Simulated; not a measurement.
# Single-point calculation, with input and output: AgI

AgI (P4/nmm, 4 atoms in the cell), computed with DFT, PBEsol, all-electron LAPW, Dirac equation with spin-orbit coupling; levels at fixed fractional wave vectors of a strained or displaced cell.

The structure derives from an entry of the Crystallography Open Database. It belongs to a series of runs on one base structure; here: under 7 GPa. Figures and captions count atoms from 1; the log counts them from 0 in places.

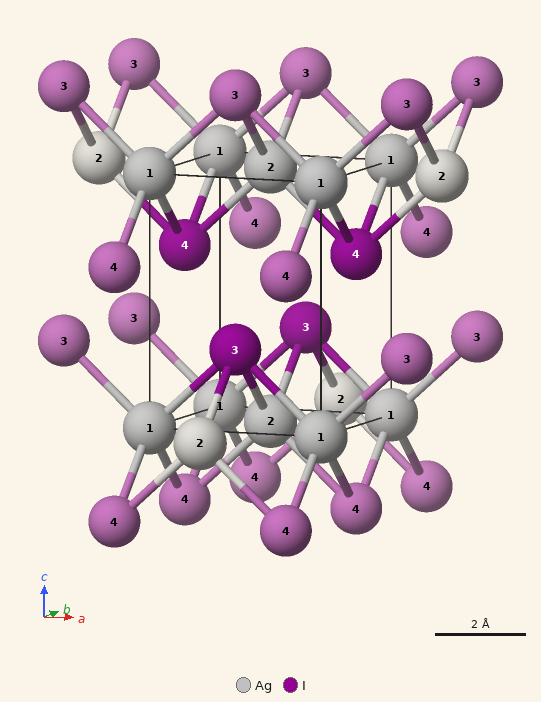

The structure as given in the input (ball-and-stick view of the cell of the calculation, seen slightly off an axis; neighbours outside the cell are drawn fainter; atoms are numbered from 1 in the order of the input). An atom can appear more than once, as a periodic image.

The input
```yaml
crystal:
  lattice:
    - [4.14939909343, 0.0, 0.0]
    - [0.0, 4.14939909343, 0.0]
    - [0.0, 0.0, 5.74242860312]
  atoms:
    - { symbol: Ag, position: [0.0, 0.0, 0.0] }
    - { symbol: Ag, position: [0.5, 0.5, 0.0] }
    - { symbol: I, position: [0.5, 0.0, 0.325190984683] }
    - { symbol: I, position: [0.0, 0.5, 0.674809015317] }
kpoints:
  mp_grid: { grid: [6, 6, 4] }
scf:
  occupations: { method: fixed }
  convergence: { dr2_threshold: 1.0e-10 }
hamiltonian:
  xc: pbesol
  pseudopotentials: { kind: all_electron, lapw: { basis_error: 0.0005 } }
magnetization:
  noncollinear: true
  spin_orbit: true
output:
  forces: true
  stress: true
  eigenstates:
    kpoints:
      - [0.0, 0.0, 0.0]
      - [0.0, 0.0, -0.5]
      - [-0.5, -0.5, 0.0]
      - [-0.5, -0.5, -0.5]
      - [0.0, -0.5, -0.5]
      - [-0.5, 0.0, -0.5]
      - [0.0, -0.5, 0.0]
      - [-0.5, 0.0, 0.0]
  eigenvalues: true
```

Machine: 1 thread of Arm Neoverse V2, 128 GiB of memory available, shared host.

Launched with:
```bash
dft run input.yaml --threads 1 --pin off --max-ram 3072MiB --backend cpu --events-out ev --progress --plain --runs-dir out
```

What the program printed
```
LAPW: plane waves up to 8.467 Å⁻¹, error target 5.0e-4 eV per atom; Dirac's equation on spinors; Ag in spheres of 1.409 Å, 29 of its electrons in bands; I in spheres of 1.382 Å, 25 of its electrons in bands (how accurate: hamiltonian.pseudopotentials.lapw.basis_error, Limitations)
Engine: dft, aarch64-unknown-linux-gnu
Pseudopotentials: kind: all_electron
Pseudopotential: Ag, LAPW, valence charge 29, lapw/all_electron/dirac/gaussian/Ag, Dirac's equation, gaussian nucleus
Pseudopotential: I, LAPW, valence charge 25, lapw/all_electron/dirac/gaussian/I, Dirac's equation, gaussian nucleus
Functional definition: PBEsol
  exchange = pbesol_x
  correlation = pbesol_c
davidson cushion auto → on  (no smearing: the cushion is to keep the highest requested band from converging to the state above it; pin scf.eigensolver.cushion to override)
non-collinear run that drives no moment, with spin-orbit: no starting moment large enough to seed its density (crystal.atoms[].spin), no starting occupations that ask for one, no magnetisation constraint and no magnetic field, so the semilocal B_xc is pinned to zero
Crystal: 4 atoms, lattice volume = 98.870 Å³
Basis set: ecut = 273.14711629449766 eV, 1039 PW (Γ), exchange–correlation at level 2
Bands: 130, of which v1, the nominal top of the filled ones, is band 108 counted from 1 (107 counted from 0)
Symmetry: 16 space group operations + 16 with time reversal
Magnetic group: BNS 129.412 (UNI 1072), of the structure as read, at distance tolerance 4.6e-5 Å
k-points: 30 of 144
Non-local potential: Ag, projectors of the file, none
Non-local potential: I, projectors of the file, none
Initial density: superposition of atomic densities (chi_scale 0.1, normalization cell, long waves kept (reshape's long-wave potential 0.11 eV rms))
Initial wavefunctions: plane waves of lowest kinetic energy (no species holds an atomic orbital)
Functional: x = pbesol(κ = 0.804, μ = 0.12345679012345678), c = pbesol(β = 0.046)
iter 1 solved again at ethr=2.78e-4 eV; its pass at ethr=1.00e-1 eV (dr2=3.00e-1 eV) is discarded
SCF iter   1: F=—  HF=-676508.629843 eV  |F-HF|=—  |Δ(HF+E_count)|=         —  Δρ=1.43e-2  dr2=3.02e-1  dr2_m=0.00e0 (ungated)  ethr=2.78e-4  |M|=0.00e0 ∫|m|=0.00e0 μB  β_m=0.30  ⟨swp⟩=3.0  Hψ=24409  notcnv=0
preconditioner: auto → Resta (q_TF=auto, 2.769 Å⁻¹)  ε∞=4.9  [insulator: Δε(μ)=0.366 eV  Ē_g=11.392 eV  n_scr=36 (ndim 8)  ℏωp=22.4 eV  f_vac=0.121  ε∞_Penn≈4.9]
spin=Noncollinear: Resta preconditioning applied to the charge; magnetization (m_x, m_y, m_z) channels mix plain (no charge-response kernel on spin).
SCF iter   2: F=—  HF=-676508.300193 eV  |F-HF|=—  |Δ(HF+E_count)|=   3.30e-1  Δρ=7.44e-3  dr2=6.55e-2  dr2_m=0.00e0 (ungated)  ethr=2.78e-4  |M|=0.00e0 ∫|m|=0.00e0 μB  β_m=0.33  ⟨swp⟩=2.9  Hψ=11968  notcnv=0  defer=2
SCF iter   3: F=—  HF=-676508.279914 eV  |F-HF|=—  |Δ(HF+E_count)|=         —  Δρ=5.27e-3  dr2=3.72e-2  dr2_m=0.00e0 (ungated)  ethr=6.06e-5  |M|=0.00e0 ∫|m|=0.00e0 μB  β_m=0.60  ⟨swp⟩=2.0  Hψ=11845  notcnv=0
the basis was enlarged: its passes take 2.0 MiB over the memory plan, 1 of 1 planned eigensolver slots
iter 4 solved again at ethr=2.47e-6 eV; its pass at ethr=3.45e-5 eV (dr2=2.67e-3 eV) is discarded
SCF iter   4: F=—  HF=-676508.268348 eV  |F-HF|=—  |Δ(HF+E_count)|=   1.16e-2  Δρ=1.17e-3  dr2=2.67e-3  dr2_m=0.00e0 (ungated)  ethr=2.47e-6  |M|=0.00e0 ∫|m|=0.00e0 μB  β_m=0.74  ⟨swp⟩=2.0  Hψ=20194  notcnv=0
SCF iter   5: F=—  HF=-676508.268248 eV  |F-HF|=—  |Δ(HF+E_count)|=   1.00e-4  Δρ=3.36e-4  dr2=2.11e-4  dr2_m=0.00e0 (ungated)  ethr=2.47e-6  |M|=0.00e0 ∫|m|=0.00e0 μB  β_m=0.74  ⟨swp⟩=3.0  Hψ=12228  notcnv=0
SCF iter   6: F=—  HF=-676508.268243 eV  |F-HF|=—  |Δ(HF+E_count)|=   5.22e-6  Δρ=1.54e-4  dr2=5.31e-5  dr2_m=0.00e0 (ungated)  ethr=1.95e-7  |M|=0.00e0 ∫|m|=0.00e0 μB  β_m=0.76  ⟨swp⟩=3.0  Hψ=12214  notcnv=0
SCF iter   7: F=—  HF=-676508.268241 eV  |F-HF|=—  |Δ(HF+E_count)|=   2.15e-6  Δρ=3.66e-5  dr2=2.24e-6  dr2_m=0.00e0 (ungated)  ethr=4.92e-8  |M|=0.00e0 ∫|m|=0.00e0 μB  β_m=0.88  ⟨swp⟩=3.0  Hψ=12415  notcnv=0
SCF iter   8: F=—  HF=-676508.268242 eV  |F-HF|=—  |Δ(HF+E_count)|=   1.67e-6  Δρ=1.07e-5  dr2=3.16e-7  dr2_m=0.00e0 (ungated)  ethr=2.08e-9  |M|=0.00e0 ∫|m|=0.00e0 μB  β_m=0.90  ⟨swp⟩=3.2  Hψ=12900  notcnv=0
SCF iter   9: F=—  HF=-676508.268242 eV  |F-HF|=—  |Δ(HF+E_count)|=   1.02e-7  Δρ=3.80e-6  dr2=2.67e-8  dr2_m=0.00e0 (ungated)  ethr=2.92e-10  |M|=0.00e0 ∫|m|=0.00e0 μB  β_m=0.83  ⟨swp⟩=3.0  Hψ=12518  notcnv=0
SCF iter  10: F=—  HF=-676508.268242 eV  |F-HF|=—  |Δ(HF+E_count)|=  3.49e-10  Δρ=2.06e-6  dr2=7.99e-9  dr2_m=0.00e0 (ungated)  ethr=3.22e-11 (applied; sched 2.47e-11)  |M|=0.00e0 ∫|m|=0.00e0 μB  β_m=0.90  ⟨swp⟩=3.0  Hψ=12349  notcnv=0
SCF iter  11: F=—  HF=-676508.268242 eV  |F-HF|=—  |Δ(HF+E_count)|=   4.66e-9  Δρ=1.07e-6  dr2=2.63e-9  dr2_m=0.00e0 (ungated)  ethr=3.22e-11 (applied; sched 7.40e-12)  |M|=0.00e0 ∫|m|=0.00e0 μB  β_m=0.82  ⟨swp⟩=3.0  Hψ=12265  notcnv=0
SCF iter  12: F=—  HF=-676508.268242 eV  |F-HF|=—  |Δ(HF+E_count)|=   1.40e-9  Δρ=1.99e-7  dr2=7.00e-11  dr2_m=0.00e0 (ungated)  ethr=3.11e-11 (applied; sched 2.44e-12)  |M|=0.00e0 ∫|m|=0.00e0 μB  β_m=0.80  ⟨swp⟩=2.9  Hψ=11952  notcnv=0
SCF iter  13: F=-676508.268242 eV  HF=-676508.268242 eV  |F-HF|=2.33e-10  |Δ(HF+E_count)|=  3.49e-10  Δρ=7.69e-8  dr2=9.71e-12  dr2_m=0.00e0 (ungated)  ethr=3.05e-11 (applied; sched 1.00e-12)  |M|=0.00e0 ∫|m|=0.00e0 μB  ⟨swp⟩=2.0  Hψ=11844  notcnv=0
SCF 1 converged in 13 iterations: F = -676508.268242 eV  dr2 = 9.71e-12
```

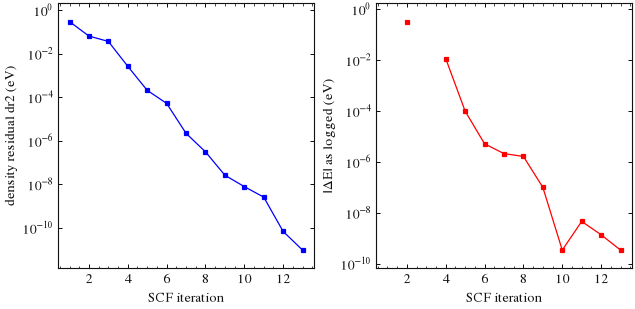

Convergence of the self-consistent field: density residual dr2 and size of the energy change against the SCF iteration. The residual falls at every step.

```
NSCF: frozen V_eff on 8 k-points
SCF converged after 13 iterations
Magnetization: |M| = 0.0000 μB,  M = (+0.0000, +0.0000, +0.0000) μB
Absolute magnetization: 0.0000 μB (∫|m|)
  site 0: m = (+0.0000, +0.0000, +0.0000) μB, |m| = 0.0000 μB  (R = 1.41 Å)
  site 1: m = (+0.0000, +0.0000, +0.0000) μB, |m| = 0.0000 μB  (R = 1.41 Å)
  site 2: m = (+0.0000, +0.0000, +0.0000) μB, |m| = 0.0000 μB  (R = 1.38 Å)
  site 3: m = (+0.0000, +0.0000, +0.0000) μB, |m| = 0.0000 μB  (R = 1.38 Å)
Free energy (F): -676508.268242 eV
Harris-Foulkes:  -676508.268242 eV  (|F-HF|=2.33e-10)
Internal energy: -676508.268242 eV  (E = F + TS)
E sigma→0 (E₀):  -676508.268242 eV
Fermi energy:    14.151274 eV
--- Per-component energies (eV) ---
  E_band       = -9898.853781
  E_kinetic    = 713095.298976
  E_xc         = -17725.712928
  E_electrostatic = -1371877.854291  (all electrons and nuclei)
  E_smearing   = -0.000000  (= −TS)
  E_closure    = 0.000000  (closes the sum)
  E_atoms      = -676497.685431  (free atoms, spherical and without spin; not in F)
  Σ components = -676508.268242   (vs F -676508.268242, Δ=0.00e0)
  Basis errors (estimates in eV, not in F): energy 2.1e-4 per atom: plane waves 1.9e-4 (1.0e-4 summed), levels above the bands 0.0e0, relativity 5.6e-8, radial functions 2.2e-5, core shells 9.1e-9; eigenvalues (radial functions only) 9.4e-7; not estimated: angular momenta, meshes, grids; target (lapw.basis_error) 5.0e-4; muffin-tin radii Ag 1.409 Å, I 1.382 Å
--- Forces (eV/Å), atoms counted from 1 ---
  atom   1  Ag     0.00000000     0.00000000    -0.00000000
  atom   2  Ag     0.00000000     0.00000000    -0.00000000
  atom   3  I      0.00000000     0.00000000     0.02887170
  atom   4  I      0.00000000     0.00000000    -0.02887170
  max |Σ_I F_I| component: 1.39e-17 eV/Å
--- Stress (GPa, compression-positive) ---
        6.987158       0.000000       0.000000
        0.000000       6.987158       0.000000
        0.000000       0.000000       7.130715
  P = ⅓ Tr σ = 7.0350 GPa (70.350 kbar)
--- Band table (eV; the first three rows and the last of 30) ---
  k-point 0: bands = ["-344.8019", "-344.8019", "-344.8019", "-344.8019", "-344.7879", "-344.7879", "-344.7879", "-344.7879", "-338.5770", "-338.5770", "-338.5770", "-338.5770", "-338.5631", "-338.5631", "-338.5631", "-338.5631", "-338.5592", "-338.5592", "-338.5592", "-338.5592", "-161.5525", "-161.5525", "-161.5525", "-161.5525", "-116.3052", "-116.3052", "-116.3052", "-116.3052", "-105.3553", "-105.3553", "-105.3553", "-105.3553", "-105.3117", "-105.3117", "-105.3116", "-105.3116", "-77.8034", "-77.8034", "-77.7939", "-77.7939", "-44.9007", "-44.9007", "-44.8688", "-44.8688", "-39.8162", "-39.8162", "-39.7697", "-39.7697", "-39.7546", "-39.7546", "-39.7405", "-39.7405", "-32.6411", "-32.6411", "-32.6398", "-32.6398", "-32.5903", "-32.5903", "-32.5889", "-32.5889", "-30.9292", "-30.9292", "-30.9288", "-30.9288", "-30.9103", "-30.9103", "-30.9066", "-30.9066", "-30.8633", "-30.8633", "-30.8622", "-30.8622", "-0.5143", "-0.5143", "0.8785", "0.8785", "7.2350", "7.2350", "8.1608", "8.1608", "8.2716", "8.2716", "8.3368", "8.3368", "8.3803", "8.3803", "9.0549", "9.0549", "9.5709", "9.5709", "9.9172", "9.9172", "9.9475", "9.9475", "10.4566", "10.4566", "10.7429", "10.7429", "11.0863", "11.0863", "11.1773", "11.1773", "11.7240", "11.7240", "13.5696", "13.5696", "14.1513", "14.1513", "14.5997", "14.5997", "17.1825", "17.1825", "18.0753", "18.0753", "18.3205", "18.3205", "18.5592", "18.5592", "19.7112", "19.7112", "22.4921", "22.4921", "23.4299", "23.4299", "23.6553", "23.6553", "24.2576", "24.2576", "24.3560", "24.3560"]
  k-point 1: bands = ["-344.8019", "-344.8019", "-344.8019", "-344.8019", "-344.7879", "-344.7879", "-344.7879", "-344.7879", "-338.5770", "-338.5770", "-338.5770", "-338.5770", "-338.5631", "-338.5631", "-338.5631", "-338.5631", "-338.5592", "-338.5592", "-338.5592", "-338.5592", "-161.5525", "-161.5525", "-161.5525", "-161.5525", "-116.3052", "-116.3052", "-116.3052", "-116.3052", "-105.3553", "-105.3553", "-105.3553", "-105.3553", "-105.3117", "-105.3117", "-105.3116", "-105.3116", "-77.8034", "-77.8034", "-77.7939", "-77.7939", "-44.9007", "-44.9007", "-44.8688", "-44.8688", "-39.8162", "-39.8162", "-39.7697", "-39.7697", "-39.7546", "-39.7546", "-39.7405", "-39.7405", "-32.6412", "-32.6412", "-32.6397", "-32.6397", "-32.5905", "-32.5905", "-32.5888", "-32.5888", "-30.9293", "-30.9293", "-30.9288", "-30.9288", "-30.9103", "-30.9103", "-30.9065", "-30.9065", "-30.8634", "-30.8634", "-30.8621", "-30.8621", "-0.4046", "-0.4046", "0.7239", "0.7239", "7.3059", "7.3059", "8.0515", "8.0515", "8.1933", "8.1933", "8.2204", "8.2204", "8.2726", "8.2726", "9.2361", "9.2361", "9.6820", "9.6820", "9.9345", "9.9345", "10.0338", "10.0338", "10.4698", "10.4698", "11.0242", "11.0242", "11.0909", "11.0909", "11.4969", "11.4969", "11.5630", "11.5630", "13.0292", "13.0292", "13.5385", "13.5385", "15.5322", "15.5322", "17.2313", "17.2313", "18.1354", "18.1354", "18.8108", "18.8108", "19.0094", "19.0094", "19.0326", "19.0326", "21.0113", "21.0113", "23.4620", "23.4620", "23.7459", "23.7459", "23.9123", "23.9123", "24.0289", "24.0289"]
  k-point 2: bands = ["-344.8019", "-344.8019", "-344.8019", "-344.8019", "-344.7879", "-344.7879", "-344.7879", "-344.7879", "-338.5770", "-338.5770", "-338.5770", "-338.5770", "-338.5631", "-338.5631", "-338.5631", "-338.5631", "-338.5592", "-338.5592", "-338.5592", "-338.5592", "-161.5525", "-161.5525", "-161.5525", "-161.5525", "-116.3052", "-116.3052", "-116.3052", "-116.3052", "-105.3553", "-105.3553", "-105.3553", "-105.3553", "-105.3117", "-105.3117", "-105.3116", "-105.3116", "-77.8034", "-77.8034", "-77.7939", "-77.7939", "-44.9007", "-44.9007", "-44.8688", "-44.8688", "-39.8162", "-39.8162", "-39.7697", "-39.7697", "-39.7546", "-39.7546", "-39.7405", "-39.7405", "-32.6413", "-32.6413", "-32.6396", "-32.6396", "-32.5906", "-32.5906", "-32.5886", "-32.5886", "-30.9293", "-30.9293", "-30.9287", "-30.9287", "-30.9103", "-30.9103", "-30.9065", "-30.9065", "-30.8635", "-30.8635", "-30.8620", "-30.8620", "-0.2560", "-0.2560", "0.5312", "0.5312", "7.4214", "7.4214", "7.9004", "7.9004", "8.0664", "8.0664", "8.1256", "8.1256", "8.2727", "8.2727", "9.3410", "9.3410", "9.7631", "9.7631", "9.9497", "9.9497", "10.0691", "10.0691", "10.4792", "10.4792", "11.0488", "11.0488", "11.4179", "11.4179", "11.8838", "11.8838", "12.1308", "12.1308", "12.3992", "12.3992", "12.4096", "12.4096", "17.1037", "17.1037", "17.3098", "17.3098", "17.7398", "17.7398", "18.4033", "18.4033", "19.2829", "19.2829", "19.5280", "19.5280", "19.5372", "19.5372", "22.7319", "22.7319", "22.9490", "22.9490", "23.3143", "23.3143", "24.1727", "24.1727"]
  k-point 29: bands = ["-344.8019", "-344.8019", "-344.8019", "-344.8019", "-344.7879", "-344.7879", "-344.7879", "-344.7879", "-338.5770", "-338.5770", "-338.5770", "-338.5770", "-338.5631", "-338.5631", "-338.5631", "-338.5631", "-338.5592", "-338.5592", "-338.5592", "-338.5592", "-161.5525", "-161.5525", "-161.5525", "-161.5525", "-116.3052", "-116.3052", "-116.3052", "-116.3052", "-105.3553", "-105.3553", "-105.3553", "-105.3553", "-105.3117", "-105.3117", "-105.3117", "-105.3117", "-77.7986", "-77.7986", "-77.7986", "-77.7986", "-44.8851", "-44.8851", "-44.8851", "-44.8851", "-39.7979", "-39.7979", "-39.7979", "-39.7979", "-39.7433", "-39.7433", "-39.7433", "-39.7433", "-32.6404", "-32.6404", "-32.6404", "-32.6404", "-32.5894", "-32.5894", "-32.5894", "-32.5894", "-30.9289", "-30.9289", "-30.9289", "-30.9289", "-30.9083", "-30.9083", "-30.9083", "-30.9083", "-30.8623", "-30.8623", "-30.8623", "-30.8623", "0.6005", "0.6005", "0.6005", "0.6005", "8.0769", "8.0769", "8.0769", "8.0769", "8.4310", "8.4310", "8.4310", "8.4310", "8.8135", "8.8135", "8.8135", "8.8135", "9.1199", "9.1199", "9.1199", "9.1199", "9.8963", "9.8963", "9.8963", "9.8963", "10.1558", "10.1558", "10.1558", "10.1558", "10.4097", "10.4097", "10.4097", "10.4097", "12.0348", "12.0348", "12.0348", "12.0348", "18.3416", "18.3416", "18.3416", "18.3416", "18.8177", "18.8177", "18.8177", "18.8177", "20.3046", "20.3046", "20.3046", "20.3046", "20.4431", "20.4431", "20.4431", "20.4431", "25.3632", "25.3632", "25.3632", "25.3632", "26.3648", "26.3648"]
```

Results in brief

- outcome: converged
- space group (tolerance 0.01 Å): P4/nmm (129)
- electrons in bands (core shells apart): 108
- free energy: −676508.2682 eV
- Fermi energy: 14.151 eV
- gap on the k-point mesh: 0.45 eV
- net moment of the cell: 0.00 μB
- integrated absolute moment: 0.00 μB
- pressure: 7.04 GPa
- largest force (length of the vector): 0.029 eV/Å
- wall time: 14 min
- peak memory: 1.3 GiB

Notes

The cell is under a pressure of 7.0 GPa at this level, so it is not at its equilibrium volume.
